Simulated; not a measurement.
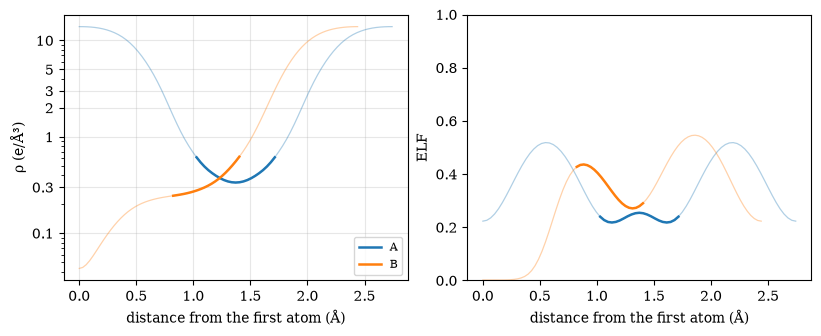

Figure 1: BePd. Valence pseudo-density and ELF along straight lines between neighbouring atoms. Thin, pale parts lie inside the atomic spheres.

Space group P4/mmm; changed on purpose from its base cell (biaxial strain in the a-b plane, c and atoms relaxed: +2.0 %); computed pressure about −3 GPa in this cell.

These are results of DFT PBEsol, scalar-relativistic, plane waves, PAW, not measurements.

Core electrons are frozen (PAW), and the valence fields are smoothed inside the atomic spheres.

Which curve belongs to which contact (Be–Pd and Pd–Pd)? The first atom named is at distance zero.

Answer. Curve A: Pd–Pd (2.74 Å): the density is about 0.34 e/Å³ at the midpoint; the ELF is about 0.25 at the midpoint (no localised pair shows between them). Curve B: Be–Pd (2.44 Å): ρ at the midpoint is about 0.37 e/Å³; the ELF is about 0.30 at the midpoint (no localised pair shows between them).

Run time: the PBEsol cell relaxation behind this (2 atoms in its input) took 58 s of wall time on one thread of Arm Neoverse V1, with a peak memory of 0.45 GiB. The host was shared, so the time is rough. The program was a development build.
